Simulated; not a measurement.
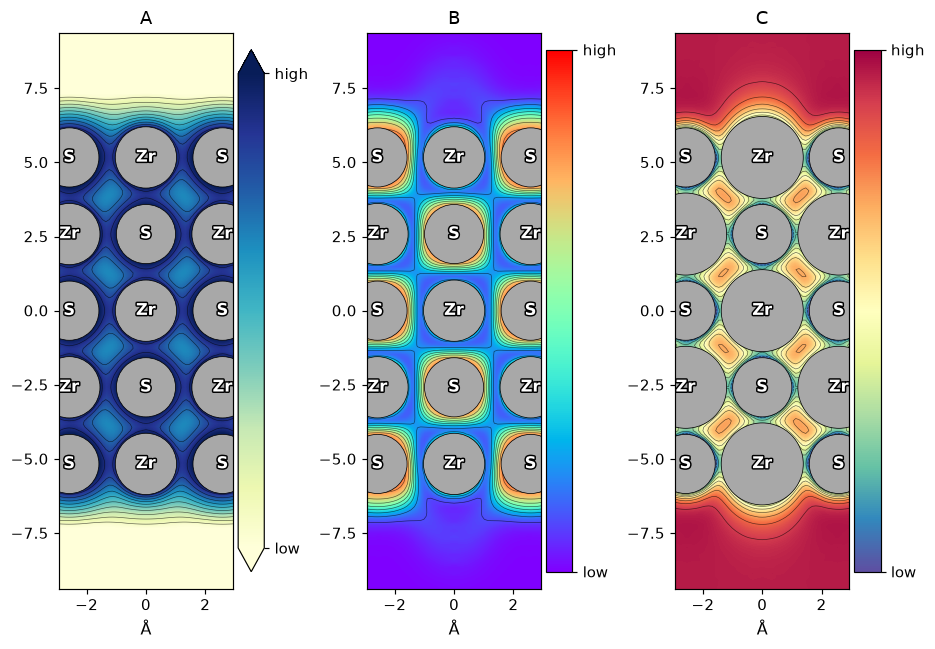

ZrS (slab): 3 fields on the (11̄0) plane of the calculation cell, a cut from vacuum to vacuum, with unlabelled colour scales. Grey discs cover the atomic cores.

Not relaxed (largest force component 2.0 eV/Å).

Computed with DFT PBEsol, scalar-relativistic, plane waves, PAW.

**Match the panels to the quantities (electron localisation function, electrostatic potential energy of an electron and valence pseudo-density).**

Panel A: valence pseudo-density. Panel B: electron localisation function. Panel C: electrostatic potential energy of an electron (low next to the atoms, rising into the space between them). From the grid: Zr–S (2.58 Å): ρ at the midpoint is about 0.37 e/Å³; the ELF peaks at about 0.85 in the valence shell of S, 0.8 Å from its nucleus, and is about 0.25 at the midpoint: no shared electron pair shows on this line.

Cost: a run of the PBEsol single point behind this (10 atoms in its input) took 1.7 min of wall time on one thread of Intel Xeon at 2.5 GHz (Skylake/Cascade Lake), with a peak memory of 0.65 GiB. The host was shared with other jobs. The program was a development build.
